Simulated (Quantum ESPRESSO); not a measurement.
## Run report: ZrO$_{2}$, single-point calculation (part 1 of 2)

ZrO$_{2}$ (P4₂/nmc, 6 atoms in the cell), computed with Kohn-Sham DFT of a periodic cell, PBE, SSSP 1.3 efficiency PBE, no spin polarisation (Quantum ESPRESSO 7.5).

The structure derives from an entry of the Crystallography Open Database. The volume is scaled by 1.04.

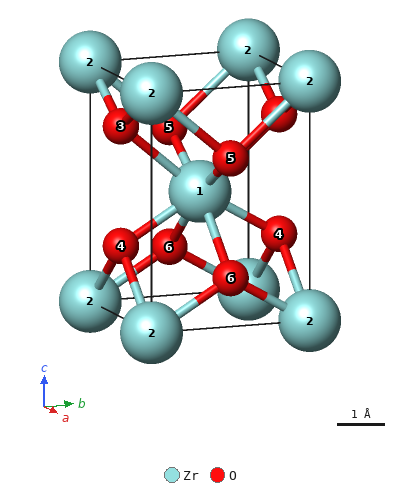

Fig. 1: The structure as given in the input (ball-and-stick view of the cell of the calculation, seen slightly off an axis; atoms are numbered from 1 in the order of the input).

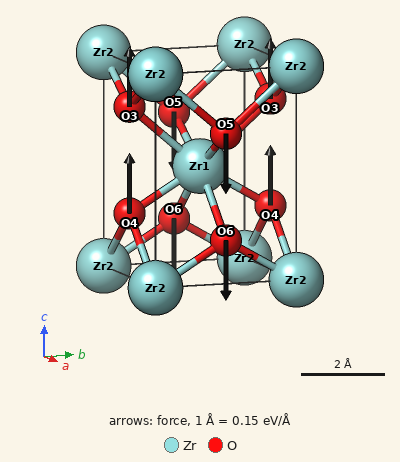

Fig. 2: Forces on the atoms as black arrows (ball-and-stick view of the cell of the calculation, seen slightly off an axis; atoms are numbered from 1 in the order of the input). The largest act on all 4 O atoms (0.22 eV/Å). The geometry is not a stationary point of this energy.

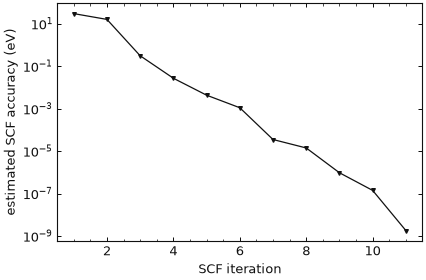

Fig. 3: Convergence of the self-consistent field: estimated SCF accuracy against the iteration. The field takes 11 iterations in all.

The input that produced these results follows, with the program's output.

Input file:
```
&CONTROL
  calculation = 'scf'
  prefix = 'pwscf'
  outdir = './tmp'
  pseudo_dir = './pseudo'
  tprnfor = .true.
  tstress = .true.
  disk_io = 'nowf'
/
&SYSTEM
  ibrav = 0
  nat = 6
  ntyp = 2
  ecutwfc = 55
  ecutrho = 440
  nbnd = 33
  occupations = 'smearing'
  smearing = 'fd'
  degauss = 0.00367493
/
&ELECTRONS
  conv_thr = 1.2d-09
  electron_maxstep = 120
  mixing_beta = 0.5
/
ATOMIC_SPECIES
Zr    91.2240 Zr_pbe_v1.uspp.F.UPF
O     15.9990 O.pbe-n-kjpaw_psl.0.1.UPF
CELL_PARAMETERS angstrom
   3.6434225321    0.0000000000    0.0000000000
   0.0000000000    3.6434225321    0.0000000000
   0.0000000000    0.0000000000    5.2451262336
ATOMIC_POSITIONS crystal
Zr     0.5000000000    0.5000000000    0.5000000000
Zr     0.0000000000    0.0000000000    0.0000000000
O      0.5000000000    0.0000000000    0.7970000000
O      0.5000000000    0.0000000000    0.2970000000
O      0.0000000000    0.5000000000    0.7030000000
O      0.0000000000    0.5000000000    0.2030000000
K_POINTS automatic
7 7 5 0 0 0
```

Command:
```bash
OMP_NUM_THREADS=1 mpirun -n 2 pw.x -nk 2 -in pw.in > pw.out
```

What the program printed:
```
This program is part of the open-source Quantum ESPRESSO suite
     for quantum simulation of materials; please cite
         "P. Giannozzi et al., J. Phys.:Condens. Matter 21 395502 (2009);
         "P. Giannozzi et al., J. Phys.:Condens. Matter 29 465901 (2017);
         "P. Giannozzi et al., J. Chem. Phys. 152 154105 (2020);
          URL
     in publications or presentations arising from this work. More details at

     file O.pbe-n-kjpaw_psl.0.1.UPF: wavefunction(s)  2P renormalized
     Message from routine setup:
     using ibrav=0 with symmetry is DISCOURAGED, use correct ibrav instead

     K-points division:     npool     =       2
     Subspace diagonalization in iterative solution of the eigenvalue problem:
     a serial algorithm will be used

     G-vector sticks info
     --------------------
     sticks:   dense  smooth     PW     G-vecs:    dense   smooth      PW
     Sum        1649     829    241                73195    25859    4137

     Using Slab Decomposition

     bravais-lattice index     =            0
     lattice parameter (alat)  =       6.8851  a.u.
     unit-cell volume          =     469.8634 (a.u.)^3
     number of atoms/cell      =            6
     number of atomic types    =            2
     number of electrons       =        48.00
     number of Kohn-Sham states=           33
     kinetic-energy cutoff     =      55.0000  Ry
     charge density cutoff     =     440.0000  Ry
     scf convergence threshold =      1.2E-09
     mixing beta               =       0.5000
     number of iterations used =            8  plain     mixing
     Exchange-correlation= SLA  PW   PBX  PBC
                           (   1   4   3   4   0   0   0)

     celldm(1)=   6.885071  celldm(2)=   0.000000  celldm(3)=   0.000000
     celldm(4)=   0.000000  celldm(5)=   0.000000  celldm(6)=   0.000000

     crystal axes: (cart. coord. in units of alat)
               a(1) = (   1.000000   0.000000   0.000000 )
               a(2) = (   0.000000   1.000000   0.000000 )
               a(3) = (   0.000000   0.000000   1.439615 )

     reciprocal axes: (cart. coord. in units 2 pi/alat)
               b(1) = (  1.000000  0.000000  0.000000 )
               b(2) = (  0.000000  1.000000  0.000000 )
               b(3) = (  0.000000  0.000000  0.694630 )

     PseudoPot. # 1 for Zr read from file:
     Zr_pbe_v1.uspp.F.UPF
     Pseudo is Ultrasoft + core correction, Zval = 12.0
     Generated by new atomic code, or converted to UPF format
     Using radial grid of  887 points,  6 beta functions with:
                l(1) =   0
                l(2) =   0
                l(3) =   1
                l(4) =   1
                l(5) =   2
                l(6) =   2
     Q(r) pseudized with  6 coefficients,  rinner =    1.200   1.200   1.200
                                                       1.200   1.200

     PseudoPot. # 2 for O  read from file:
     O.pbe-n-kjpaw_psl.0.1.UPF
     Pseudo is Projector augmented-wave + core cor, Zval =  6.0
     Generated using "atomic" code by A. Dal Corso  v.5.0.99 svn rev. 10869
     Shape of augmentation charge: BESSEL
     Using radial grid of 1095 points,  4 beta functions with:
                l(1) =   0
                l(2) =   0
                l(3) =   1
                l(4) =   1
     Q(r) pseudized with 0 coefficients

     atomic species   valence    mass     pseudopotential
     Zr               12.00    91.22400     Zr( 1.00)
     O                 6.00    15.99900     O ( 1.00)

     16 Sym. Ops., with inversion, found ( 8 have fractional translation)

   Cartesian axes

     site n.     atom                  positions (alat units)
         1        Zr     tau(   1) = (   0.5000000   0.5000000   0.7198076  )
         2        Zr     tau(   2) = (   0.0000000   0.0000000   0.0000000  )
         3        O      tau(   3) = (   0.5000000   0.0000000   1.1473733  )
         4        O      tau(   4) = (   0.5000000   0.0000000   0.4275657  )
         5        O      tau(   5) = (   0.0000000   0.5000000   1.0120494  )
         6        O      tau(   6) = (   0.0000000   0.5000000   0.2922419  )

     number of k points=    30  Fermi-Dirac smearing, width (Ry)=  0.0037
                       cart. coord. in units 2pi/alat
        k(    1) = (   0.0000000   0.0000000   0.0000000), wk =   0.0081633
        k(    2) = (   0.0000000   0.0000000   0.1389260), wk =   0.0163265
        k(    3) = (   0.0000000   0.0000000   0.2778520), wk =   0.0163265
        k(    4) = (   0.0000000   0.1428571   0.0000000), wk =   0.0326531
        k(    5) = (   0.0000000   0.1428571   0.1389260), wk =   0.0653061
        k(    6) = (   0.0000000   0.1428571   0.2778520), wk =   0.0653061
        k(    7) = (   0.0000000   0.2857143   0.0000000), wk =   0.0326531
        k(    8) = (   0.0000000   0.2857143   0.1389260), wk =   0.0653061
        k(    9) = (   0.0000000   0.2857143   0.2778520), wk =   0.0653061
        k(   10) = (   0.0000000   0.4285714   0.0000000), wk =   0.0326531
        k(   11) = (   0.0000000   0.4285714   0.1389260), wk =   0.0653061
        k(   12) = (   0.0000000   0.4285714   0.2778520), wk =   0.0653061
        k(   13) = (   0.1428571   0.1428571   0.0000000), wk =   0.0326531
        k(   14) = (   0.1428571   0.1428571   0.1389260), wk =   0.0653061
        k(   15) = (   0.1428571   0.1428571   0.2778520), wk =   0.0653061
        k(   16) = (   0.1428571   0.2857143   0.0000000), wk =   0.0653061
        k(   17) = (   0.1428571   0.2857143   0.1389260), wk =   0.1306122
        k(   18) = (   0.1428571   0.2857143   0.2778520), wk =   0.1306122
        k(   19) = (   0.1428571   0.4285714   0.0000000), wk =   0.0653061
        k(   20) = (   0.1428571   0.4285714   0.1389260), wk =   0.1306122
        k(   21) = (   0.1428571   0.4285714   0.2778520), wk =   0.1306122
        k(   22) = (   0.2857143   0.2857143   0.0000000), wk =   0.0326531
        k(   23) = (   0.2857143   0.2857143   0.1389260), wk =   0.0653061
        k(   24) = (   0.2857143   0.2857143   0.2778520), wk =   0.0653061
        k(   25) = (   0.2857143   0.4285714   0.0000000), wk =   0.0653061
        k(   26) = (   0.2857143   0.4285714   0.1389260), wk =   0.1306122
        k(   27) = (   0.2857143   0.4285714   0.2778520), wk =   0.1306122
        k(   28) = (   0.4285714   0.4285714   0.0000000), wk =   0.0326531
        k(   29) = (   0.4285714   0.4285714   0.1389260), wk =   0.0653061
        k(   30) = (   0.4285714   0.4285714   0.2778520), wk =   0.0653061

     Dense  grid:    73195 G-vectors     FFT dimensions: (  48,  48,  72)

     Smooth grid:    25859 G-vectors     FFT dimensions: (  36,  36,  48)

     Check: negative core charge=   -0.000001

     Initial potential from superposition of free atoms

     starting charge      47.9957, renormalised to      48.0000

     negative rho (up, down):  1.224E-01 0.000E+00
     Starting wfcs are   42 randomized atomic wfcs
     Checking if some PAW data can be deallocated...

     Self-consistent Calculation

     iteration #  1     ecut=    55.00 Ry     beta= 0.50
     Davidson diagonalization with overlap
     ethr =  1.00E-02,  avg # of iterations =  2.0

     negative rho (up, down):  1.258E-01 0.000E+00

     total energy              =    -365.03276665 Ry
     estimated scf accuracy    <       2.23710384 Ry

     iteration #  2     ecut=    55.00 Ry     beta= 0.50
     Davidson diagonalization with overlap
     ethr =  4.66E-03,  avg # of iterations =  3.5

     negative rho (up, down):  1.271E-01 0.000E+00

     total energy              =    -365.64785486 Ry
     estimated scf accuracy    <       1.19912899 Ry

     iteration #  3     ecut=    55.00 Ry     beta= 0.50
     Davidson diagonalization with overlap
     ethr =  2.50E-03,  avg # of iterations =  2.0

     negative rho (up, down):  1.296E-01 0.000E+00

     total energy              =    -365.88767530 Ry
     estimated scf accuracy    <       0.02258823 Ry

     iteration #  4     ecut=    55.00 Ry     beta= 0.50
     Davidson diagonalization with overlap
     ethr =  4.71E-05,  avg # of iterations =  4.1

     negative rho (up, down):  1.307E-01 0.000E+00

     total energy              =    -365.89293728 Ry
     estimated scf accuracy    <       0.00195629 Ry

     iteration #  5     ecut=    55.00 Ry     beta= 0.50
     Davidson diagonalization with overlap
     ethr =  4.08E-06,  avg # of iterations =  4.0

     negative rho (up, down):  1.306E-01 0.000E+00

     total energy              =    -365.89306945 Ry
     estimated scf accuracy    <       0.00031773 Ry

     iteration #  6     ecut=    55.00 Ry     beta= 0.50
     Davidson diagonalization with overlap
     ethr =  6.62E-07,  avg # of iterations =  2.0

     negative rho (up, down):  1.306E-01 0.000E+00

     total energy              =    -365.89314697 Ry
     estimated scf accuracy    <       0.00008146 Ry

     iteration #  7     ecut=    55.00 Ry     beta= 0.50
     Davidson diagonalization with overlap
     ethr =  1.70E-07,  avg # of iterations =  2.0

     negative rho (up, down):  1.305E-01 0.000E+00

     total energy              =    -365.89315730 Ry
     estimated scf accuracy    <       0.00000256 Ry

     iteration #  8     ecut=    55.00 Ry     beta= 0.50
     Davidson diagonalization with overlap
     ethr =  5.34E-09,  avg # of iterations =  3.9

     negative rho (up, down):  1.305E-01 0.000E+00

     total energy              =    -365.89315850 Ry
     estimated scf accuracy    <       0.00000101 Ry

     iteration #  9     ecut=    55.00 Ry     beta= 0.50
     Davidson diagonalization with overlap
     ethr =  2.10E-09,  avg # of iterations =  2.0

     negative rho (up, down):  1.305E-01 0.000E+00

     total energy              =    -365.89315858 Ry
     estimated scf accuracy    <       0.00000007 Ry

     iteration # 10     ecut=    55.00 Ry     beta= 0.50
     Davidson diagonalization with overlap
     ethr =  1.43E-10,  avg # of iterations =  3.7

     negative rho (up, down):  1.305E-01 0.000E+00

     total energy              =    -365.89315860 Ry
     estimated scf accuracy    <       0.00000001 Ry

     iteration # 11     ecut=    55.00 Ry     beta= 0.50
     Davidson diagonalization with overlap
     ethr =  2.66E-11,  avg # of iterations =  2.0

     negative rho (up, down):  1.305E-01 0.000E+00

     End of self-consistent calculation

          k = 0.0000 0.0000 0.0000 (  3259 PWs)   bands (ev):

   -36.8218 -36.7771 -15.2704 -14.8048 -14.8048 -14.7102 -14.6739 -14.6739
    -6.6149  -5.4215  -4.8885  -4.5143   6.0105   6.3507   6.4796   6.4796
     8.4057   8.4057   9.5662   9.5662  10.3115  10.7046  10.7256  10.7256
    14.7042  15.1912  15.7513  15.8738  17.1022  17.4842  18.4603  18.4603
    20.0713

          k = 0.0000 0.0000 0.1389 (  3231 PWs)   bands (ev):

   -36.8176 -36.7814 -15.2224 -14.7925 -14.7925 -14.7702 -14.6865 -14.6865
    -6.4607  -5.3436  -5.0734  -4.6078   6.3294   6.5840   6.5840   6.6954
     8.0235   8.0235   9.7162   9.8800   9.8800  10.1472  10.7536  10.7536
    14.7999  15.3312  15.7419  15.7843  17.5925  17.9982  18.5200  18.5200
    19.8261

          k = 0.0000 0.0000 0.2779 (  3228 PWs)   bands (ev):

   -36.8064 -36.7926 -15.0920 -14.9199 -14.7601 -14.7601 -14.7193 -14.7193
    -6.0516  -5.5266  -5.1311  -4.8496   6.8838   6.8838   7.2128   7.4320
     7.4320   7.6322   8.4607   8.9135  10.2314  10.2314  10.7986  10.7986
    15.0637  15.4210  15.6341  15.8176  18.5693  18.7344  18.7344  19.0518
    19.3229

          k = 0.0000 0.1429 0.0000 (  3234 PWs)   bands (ev):
```

The PBE single point behind this (6 atoms in its input) took 38 s (wall time) on 2 MPI ranks of Arm Neoverse V1. The host was shared, so the time is rough.
